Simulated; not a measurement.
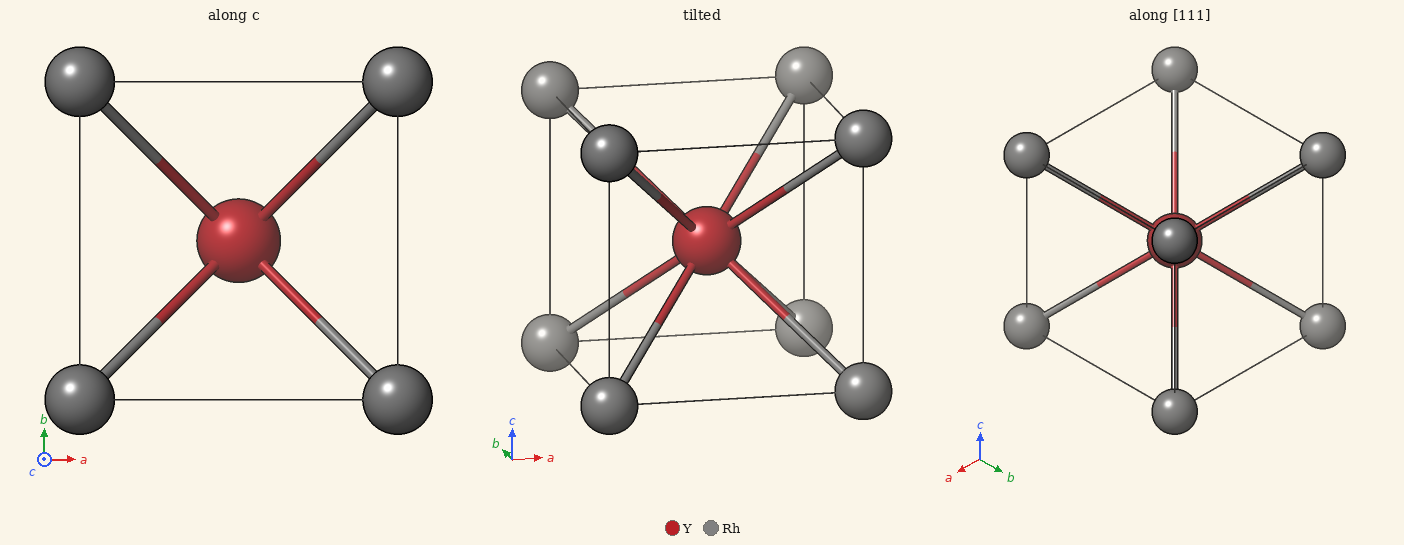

The image is a ball-and-stick drawing of a crystal, viewed along the c axis, slightly off an axis and along [111]. Thin lines show the conventional unit cell, with boundary atoms drawn in all their periodic places.

Connected in the drawing: Rh–Y up to 3.37 Å (cut-off distances).

Q: Formula?

A: YRh. The cell holds 1 Y, 1 Rh, counting shared atoms by their share.

Q: Identify the space group.

A: Pm-3m (No. 221), with Y on 1b and Rh on 1a.

Q: Structure type?

A: Caesium chloride (CsCl, B2) type.

Q: How many neighbours does Y have, and of what kind?

A: Each Y has eight Rh in a cubic arrangement.

Q: Describe the bonded network.

A: The bonds build a three-dimensional framework.

The starting point was a structure as deposited in the Crystallography Open Database. Earlier steps of the study may have refined or changed the cell and positions. It was set up as input for a calculation with the program.

Cost: the PBE single point behind this (2 atoms in its input) lasted 0.44 s of wall time on one thread (processor not recorded). Command: `dft run input.yaml --threads 1 --pin off --max-ram 1331MiB --backend cpu --events-out ev --progress --plain --runs-dir out`. The program was a development build.
